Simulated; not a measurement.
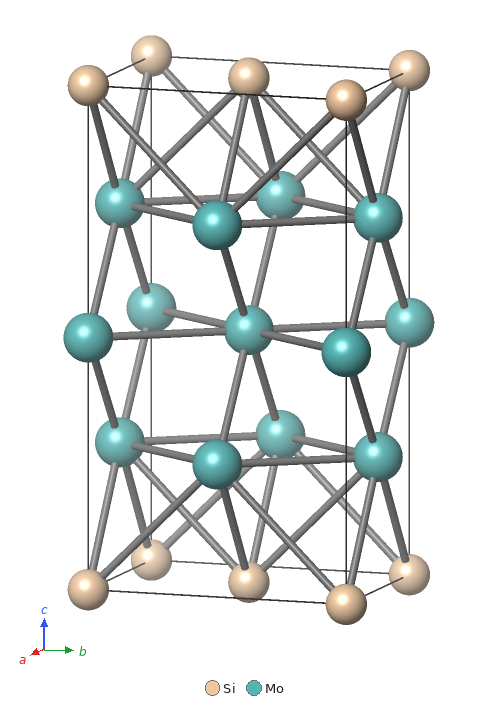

A ball-and-stick rendering, viewed slightly off an axis. The conventional unit cell is drawn as a box.

SiMo3, space group Cmmm (No. 65), a = 3.14 Å, b = 4.46 Å, c = 8.35 Å, α = 90.00°, β = 90.00°, γ = 90.00°.

Setup: unnamed code, DFT PBE, scalar-relativistic, plane waves, PAW; E_cut = 420 eV, k-points about 0.15 Å⁻¹ apart, Gaussian smearing of 0.1 eV, no spin polarisation.

### What does the calculation say: metal or gapped?

No gap: in this calculation bands cross the Fermi level.

### Give the pressure and its sign.

The computed pressure is 16.8 GPa (compressed: it would expand). The stress isn't hydrostatic: its largest component is 18.7 GPa in size.

The initial geometry was a structure listed in the Materials Project, with elements exchanged, so it need not be a known form of the compound. The cell was then strained or its atoms displaced on purpose. The program was used for an electronic-structure calculation on it.

At this level of theory the cell isn't at rest (compressed, at 17 GPa and forces up to 3.4 eV/Å), so its distances can differ from those at equilibrium, the more so the softer the solid.

The PBE single point behind this (4 atoms in its input) took 50 s (wall time) on one thread (processor not recorded). Command: `dft run input.yaml --threads 1 --pin off --max-ram 1331MiB --backend cpu --events-out ev --progress --plain --runs-dir out`. The program was a development build.
